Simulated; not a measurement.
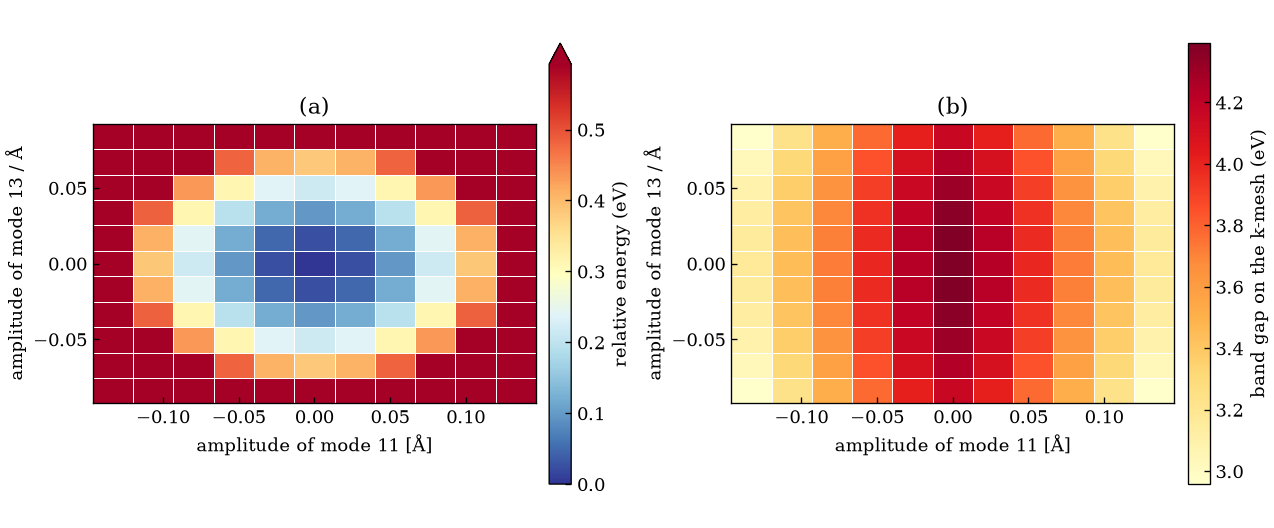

BN (P6_3/mmc, No. 194; 8 atoms in the cell). The energy is mapped over two normal modes frozen in (zone-centre modes of the 8-atom cell of this scan, which folds in the wave vector (0, 1/2, 0) of the primitive cell). First axis: amplitude of mode 11 (626 cm⁻¹), largest displacement. Second axis: amplitude of mode 13 (775 cm⁻¹), largest displacement. Nothing is relaxed (the cell and all other modes fixed). The grid has 11 × 11 points; 36 points were computed and 85 follow by symmetry. Points are written as (first, second). Energies: eV per cell, counted from the lowest grid point. Level of theory: DFT PBE, scalar-relativistic, plane waves, PAW. Settings: cutoff 520 eV, k-mesh 10×6×4 in the order of the run's cell vectors, gaussian smearing 0.05 eV, no spin polarisation.

Panel (a) is the energy and panel (b) the computed band gap on the k-mesh on the same grid.

Drawn: one coloured cell a grid point, one colour for all values above the top of the scale.

Q: How does the band gap on the k-mesh vary over the map, and what is it at the lowest grid point?

A: It runs from 2.96 eV at (−0.133 Å, −0.084 Å) to 4.39 eV at (0.000 Å, 0.000 Å). At the lowest grid point, (0.000 Å, 0.000 Å), it is 4.39 eV.

```csv
"second ↓, first →",−0.133,−0.106,−0.080,−0.053,−0.027,0.000,0.027,0.053,0.080,0.106,0.133
0.084,2.96,3.24,3.51,3.77,4.01,4.16,4.01,3.77,3.51,3.24,2.96
0.067,3.03,3.31,3.58,3.85,4.09,4.24,4.09,3.85,3.58,3.31,3.03
0.050,3.09,3.37,3.64,3.91,4.15,4.31,4.15,3.91,3.64,3.37,3.09
0.034,3.13,3.41,3.69,3.95,4.20,4.36,4.20,3.95,3.69,3.41,3.13
0.017,3.16,3.44,3.71,3.98,4.22,4.38,4.22,3.98,3.71,3.44,3.16
0.000,3.17,3.45,3.72,3.99,4.23,4.39,4.23,3.99,3.72,3.45,3.17
−0.017,3.16,3.44,3.71,3.98,4.22,4.38,4.22,3.98,3.71,3.44,3.16
−0.034,3.13,3.41,3.69,3.95,4.20,4.36,4.20,3.95,3.69,3.41,3.13
−0.050,3.09,3.37,3.64,3.91,4.15,4.31,4.15,3.91,3.64,3.37,3.09
−0.067,3.03,3.31,3.58,3.85,4.09,4.24,4.09,3.85,3.58,3.31,3.03
−0.084,2.96,3.24,3.51,3.77,4.01,4.16,4.01,3.77,3.51,3.24,2.96
```

PAW datasets: the set soft_1.

The run behind this (8 atoms in its input) took 12 min on 2 threads of Arm Neoverse N1. Command: `dft run input.yaml --threads 2 --pin off --max-ram 4096MiB --backend cpu --events-out ev --progress --plain --runs-dir out`. The host was shared, so the time is rough. The program was a development build.
